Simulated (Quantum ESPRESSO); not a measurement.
# TiSi$_{2}$: 7 runs along one coordinate

System: TiSi$_{2}$ (3 atoms in the cell).
Method: Kohn-Sham DFT of a periodic cell, LDA, GBRV 1.5 LDA, no spin polarisation (Quantum ESPRESSO 7.5).

The 7 runs differ only in the geometry, by an even scaling of the cell at fixed fractional positions. The structure derives from a Materials Project entry.

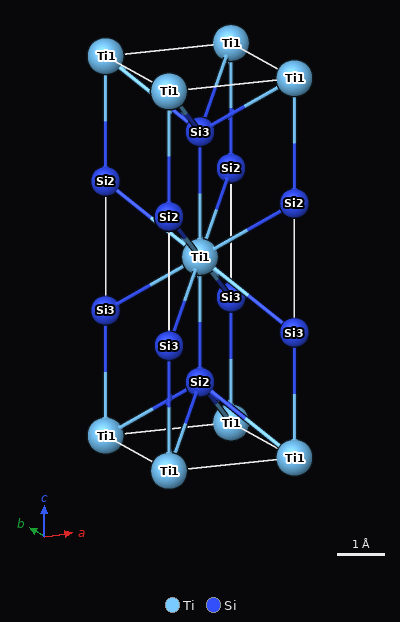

Figure 1. The structure of run 4 (ball-and-stick view of the cell 2 times as large as that of the calculation, set on its symmetry axes, seen slightly off an axis; atoms are numbered from 1 in the order of the input). An atom can appear more than once, as a periodic image.

**Input of run 4**
```
&CONTROL
  calculation = 'scf'
  prefix = 'pwscf'
  outdir = './tmp'
  pseudo_dir = './pseudo'
  tstress = .true.
  disk_io = 'nowf'
/
&SYSTEM
  ibrav = 0
  nat = 3
  ntyp = 2
  ecutwfc = 45
  ecutrho = 360
  nbnd = 16
  occupations = 'smearing'
  smearing = 'fd'
  degauss = 0.00367493
/
&ELECTRONS
  conv_thr = 6d-10
  electron_maxstep = 120
  mixing_beta = 0.5
/
ATOMIC_SPECIES
Ti    47.8670 ti_lda_v1.4.uspp.F.UPF
Si    28.0850 si_lda_v1.uspp.F.UPF
CELL_PARAMETERS angstrom
  -1.4728720000    1.7121300000    4.2120830000
   1.4728720000   -1.7121300000    4.2120830000
   1.4728720000    1.7121300000   -4.2120830000
ATOMIC_POSITIONS crystal
Ti     0.0000000000    0.0000000000    0.0000000000
Si     0.6700780000    0.6700780000    0.0000000000
Si     0.3299220000    0.3299220000    0.0000000000
K_POINTS automatic
12 12 12 0 0 0
```

Command:
```bash
OMP_NUM_THREADS=1 mpirun -n 2 pw.x -nk 2 -in pw.in > pw.out
```

Run 5 differs from it as follows:
```diff
-  -1.4728720000    1.7121300000    4.2120830000
-   1.4728720000   -1.7121300000    4.2120830000
-   1.4728720000    1.7121300000   -4.2120830000
+  -1.4826264035    1.7234689397    4.2399784024
+   1.4826264035   -1.7234689397    4.2399784024
+   1.4826264035    1.7234689397   -4.2399784024
```

**Results, with one run withheld**

```tsv
run	volume per atom (Å³)	free energy per atom, from the lowest run given (meV)	pressure (GPa)
1	13.313	1.36	2.45
2	13.596	0.00	−0.89
3	13.879	4.22	−3.87
4	14.162	13.43	−6.54
5	14.446	?	?
6	14.729	44.77	−11.06
7	15.012	66.00	−12.96
```

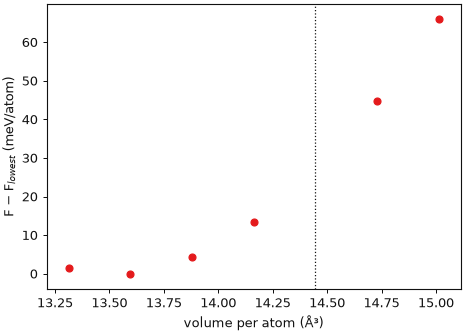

Figure 2. Free energy per atom of the runs given; the dotted line marks run 5.

Estimate the energy of run 5 from the others.

A cubic polynomial in V^(−2/3) (the Birch–Murnaghan form), fitted to the 6 runs given, misses them by at most 0.01 meV per atom. With x = V^(−2/3) − 0.17139 Å⁻², it reads F = 10.769 − 4540.2 x + 4.6739e+05 x² + 4.6278e+05 x³ (meV per atom). At run 5 it gives 27.13 meV per atom, and the run itself gives 27.10. The slope of the fit gives a pressure −dF/dV of −8.91 GPa there, and the run prints −8.92 GPa. The fit has its minimum at 13.519 Å³ per atom, where V d²F/dV² gives 155 GPa. Cell shape and fractional positions are held, so this is the stiffness under even scaling; the relaxed bulk modulus wasn't computed.

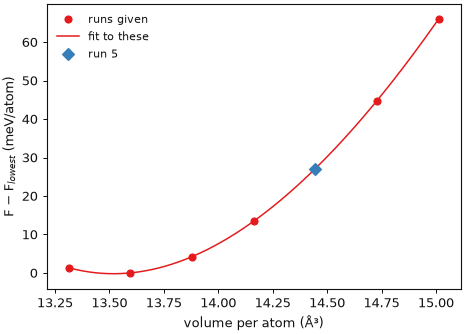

Figure 3. The fit and the withheld run.

**Some lines of the output (run 5)**
```
[...]
     number of k points=   280  Fermi-Dirac smearing, width (Ry)=  0.0037
     total energy              =    -138.57526976 Ry
     total energy              =    -138.58764214 Ry
     total energy              =    -138.59793318 Ry
     total energy              =    -138.60347241 Ry
     total energy              =    -138.60362652 Ry
     total energy              =    -138.60364861 Ry
     total energy              =    -138.60365346 Ry
     total energy              =    -138.60365382 Ry
     the Fermi energy is    11.8470 ev
!    total energy              =    -138.60365382 Ry
     The total energy is F=E-TS. E is the sum of the following terms:
     Computing stress (Cartesian axis) and pressure
          total   stress  (Ry/bohr**3)                   (kbar)     P=      -89.25
```

Notes on the run: negative rho.

Run times: 7 timed runs behind this (LDA single point; inputs of 3 atoms) took 88 to 96 s of wall time each (median 91 s), on 2 MPI ranks of Arm Neoverse V2. The hosts were shared, so the times are rough.
